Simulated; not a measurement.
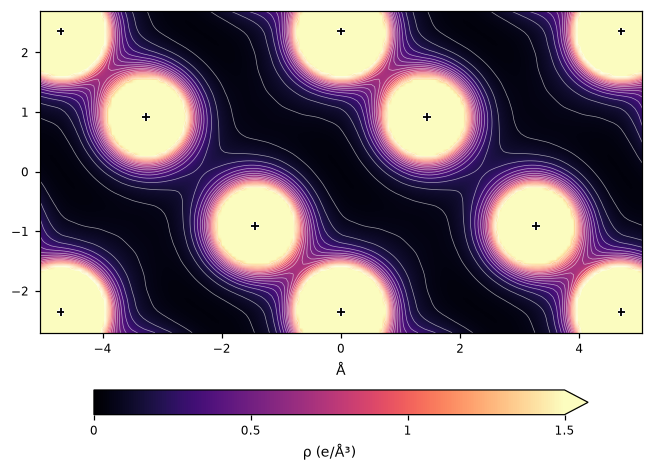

The valence electron density on a plane through atoms (crosses mark nuclei in the plane).

These are results of DFT PBE, scalar-relativistic, plane waves, PAW, not measurements.

Candidates:
A. SnO₂, a = 4.71 Å, b = 4.71 Å, c = 3.20 Å, α = 90.00°, β = 90.00°, γ = 90.00°. Space group P4₂/mnm; changed on purpose from its base cell (volume × 0.94, shape and atoms relaxed); computed pressure about 12 GPa in this cell.
B. Rh, a = 3.83 Å, b = 3.83 Å, c = 3.83 Å, α = 90.00°, β = 90.00°, γ = 90.00°. Space group Fm-3m; computed without spin polarisation.
C. SnP, a = 5.59 Å, b = 5.59 Å, c = 5.59 Å, α = 90.00°, β = 90.00°, γ = 90.00°. Space group Fm-3m; a cell that goes back to a database of computed crystals (as listed there, or changed since), not necessarily the ambient phase; computed without spin polarisation.

> Which system is this?

Candidate A: SnO₂ on the (001) plane of the conventional cell, which holds Sn and O. Sn–O (2.03 Å): ρ at the midpoint is about 0.7 e/Å³.

Timing: 3 timed runs behind this took 7.4 to 31 s of wall time each, on 1 to 2 threads of various Arm Neoverse and Intel Xeon processors. The hosts were shared, and the program was a development build.
